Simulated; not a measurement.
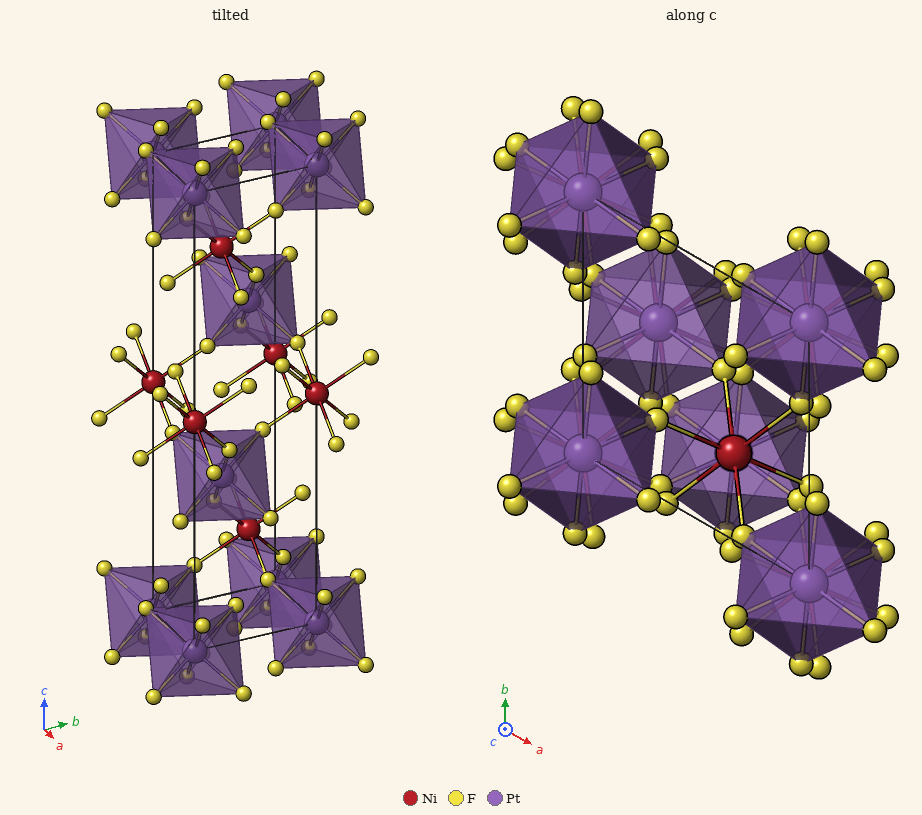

A polyhedral rendering, viewed slightly off an axis and along the c axis. Lines trace the edges of the conventional unit cell. A few atoms beyond the faces are included.

The cell is given by a = 4.942 Å, b = 4.942 Å, c = 13.713 Å, α = 90.00°, β = 90.00°, γ = 120.00°.

Bonding distances used: F–Ni up to 2.35 Å, F–Pt up to 2.40 Å (cut-off distances).

The composition is NiPtF6.

Which of the Bravais lattices applies?

Rhombohedral (trigonal R) lattice; the crystal system is trigonal.

To which atoms is each F bonded?

Each F has one Ni and one Pt in a bent arrangement (about 2.0 Å to Ni, 1.9 Å to Pt).

Identify the polyhedra and their connectivity.

The polyhedra are PtF6 octahedra; they share no atoms with one another.

The geometry is that of a structure as deposited in the Crystallography Open Database, scaled to 100.7 % of the listed volume, without relaxation. It was run through an electronic-structure code as a DFT input.

At this level of theory the cell isn't at rest (compressed, at 8 GPa and force components up to 0.9 eV/Å), so its distances can differ from those at equilibrium, the more so the softer the solid.

Timing: the run behind this (8 atoms in its input) took 78 s (wall time) on one thread (processor not recorded). The command was `dft run input.yaml --threads 1 --pin off --max-ram 2560MiB --backend cpu --events-out ev --progress --plain --runs-dir out`. The program was a development build.
